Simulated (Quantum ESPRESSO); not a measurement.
# Energy of KI along an even scaling of the cell

System: KI (Fm-3m, 2 atoms in the cell).
Method: Kohn-Sham DFT of a periodic cell, LDA, GBRV 1.5 LDA, no spin polarisation (Quantum ESPRESSO 7.5).

The 7 runs differ only in the geometry, by an even scaling of the cell at fixed fractional positions. The structure derives from an entry of the Crystallography Open Database.

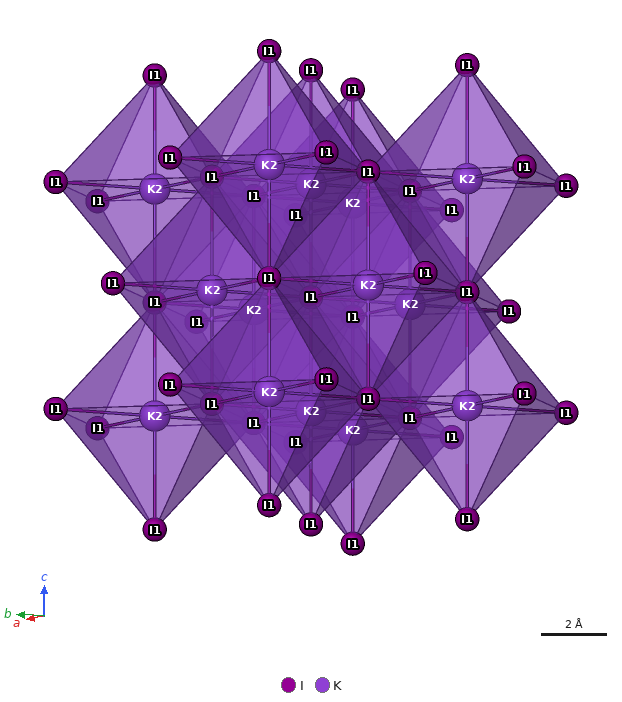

Figure 1. The structure of run 4 (polyhedral view of the cell 4 times as large as that of the calculation, set on its symmetry axes, seen at an oblique angle; polyhedra are completed across the faces of the cell; atoms are numbered from 1 in the order of the input).

## Input of run 4
```
&CONTROL
  calculation = 'scf'
  prefix = 'pwscf'
  outdir = './tmp'
  pseudo_dir = './pseudo'
  tstress = .true.
  disk_io = 'nowf'
/
&SYSTEM
  ibrav = 0
  nat = 2
  ntyp = 2
  ecutwfc = 45
  ecutrho = 360
  nbnd = 14
  occupations = 'smearing'
  smearing = 'fd'
  degauss = 0.00367493
/
&ELECTRONS
  conv_thr = 4d-10
  electron_maxstep = 120
  mixing_beta = 0.5
/
ATOMIC_SPECIES
I    126.9045 i_lda_v1.uspp.F.UPF
K     39.0983 k_lda_v1.4.uspp.F.UPF
CELL_PARAMETERS angstrom
   0.0000000000    3.5327750000    3.5327750000
   3.5327750000    0.0000000000    3.5327750000
   3.5327750000    3.5327750000    0.0000000000
ATOMIC_POSITIONS crystal
I      0.5000000000    0.5000000000    0.5000000000
K      0.0000000000    0.0000000000    0.0000000000
K_POINTS automatic
7 7 7 0 0 0
```

Command:
```bash
OMP_NUM_THREADS=1 mpirun -n 2 pw.x -nk 2 -in pw.in > pw.out
```

Lattice vectors (Å) and fractional positions of run 4:
```
   0.000000    3.532775    3.532775
   3.532775    0.000000    3.532775
   3.532775    3.532775    0.000000
I   0.500000  0.500000  0.500000
K   0.000000  0.000000  0.000000
```

Run 5 differs from it as follows:
```diff
-   0.0000000000    3.5327750000    3.5327750000
-   3.5327750000    0.0000000000    3.5327750000
-   3.5327750000    3.5327750000    0.0000000000
+   0.0000000000    3.5561715428    3.5561715428
+   3.5561715428    0.0000000000    3.5561715428
+   3.5561715428    3.5561715428    0.0000000000
```

## Results, with one run withheld

| run | volume per atom (Å³) | free energy per atom, from the lowest run given (meV) | pressure (GPa) | gap on the mesh (eV) |
| --- | --- | --- | --- | --- |
| 1 | 41.445 | 0.00 | −0.80 | 3.75 |
| 2 | 42.327 | 4.30 | −1.04 | 3.70 |
| 3 | 43.209 | 9.93 | −1.26 | 3.65 |
| 4 | 44.091 | 16.70 | −1.45 | 3.60 |
| 5 | 44.973 | ? | ? | ? |
| 6 | 45.854 | 33.04 | −1.76 | 3.52 |
| 7 | 46.736 | 42.40 | −1.89 | 3.48 |

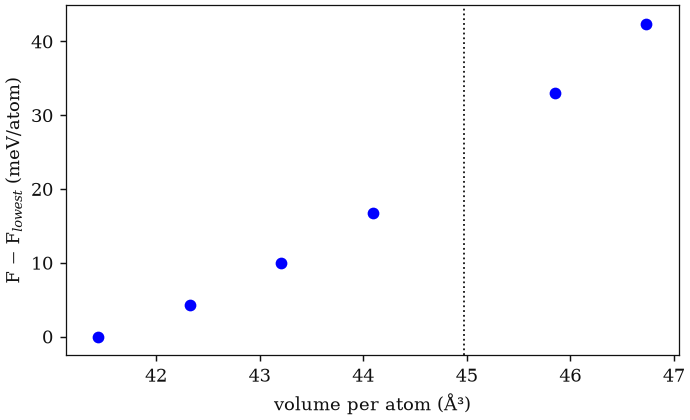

Figure 2. Free energy per atom of the runs given; the dotted line marks run 5.

Estimate the energy of run 5 from the others.

A cubic polynomial in V^(−2/3) (the Birch–Murnaghan form), fitted to the 6 runs given, misses them by at most 0.01 meV per atom. With x = V^(−2/3) − 0.08038 Å⁻², it reads F = 14.989 − 6539.2 x + 5.4241e+05 x² + 4.2872e+06 x³ (meV per atom). At run 5 it gives 24.45 meV per atom, and the run itself gives 24.50. The slope of the fit gives a pressure −dF/dV of −1.49 GPa there, and the run prints −1.62 GPa. The two needn't agree exactly: the fit is approximate, and the printed stress carries an error of its own. The fit has no minimum inside this range. The gap on the mesh goes, without turning, from 3.75 eV in run 1 to 3.48 eV in run 7; run 5 has 3.56 eV. These are gaps of this functional on this mesh, which can miss the band edges; they aren't the measured gap.

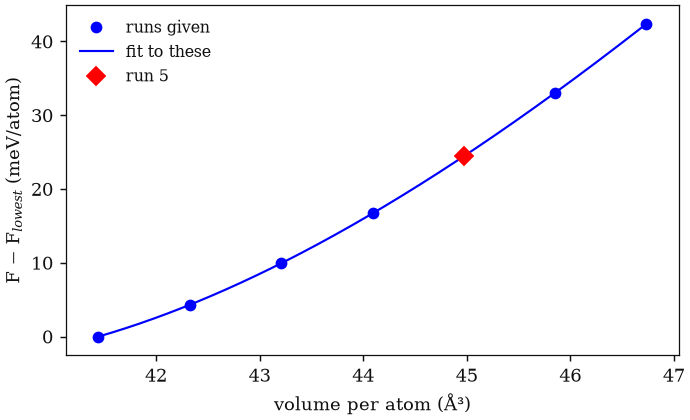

Figure 3. The fit and the withheld run.

## Some lines of the output (run 5)
```
[...]
     number of k points=    20  Fermi-Dirac smearing, width (Ry)=  0.0037
     total energy              =    -121.85639062 Ry
     total energy              =    -121.87110036 Ry
     total energy              =    -121.87218582 Ry
     total energy              =    -121.87225852 Ry
     total energy              =    -121.87227253 Ry
     total energy              =    -121.87227449 Ry
     total energy              =    -121.87227481 Ry
     total energy              =    -121.87227483 Ry
     the Fermi energy is     3.4958 ev
!    total energy              =    -121.87227483 Ry
     The total energy is F=E-TS. E is the sum of the following terms:
     Computing stress (Cartesian axis) and pressure
          total   stress  (Ry/bohr**3)                   (kbar)     P=      -16.20
```

Time and hardware: 7 timed runs behind this (LDA single point; inputs of 2 atoms) needed 12 to 20 s of wall time each (median 17 s), on 2 MPI ranks of Arm Neoverse V2. The hosts were shared with other jobs, which can slow a run.
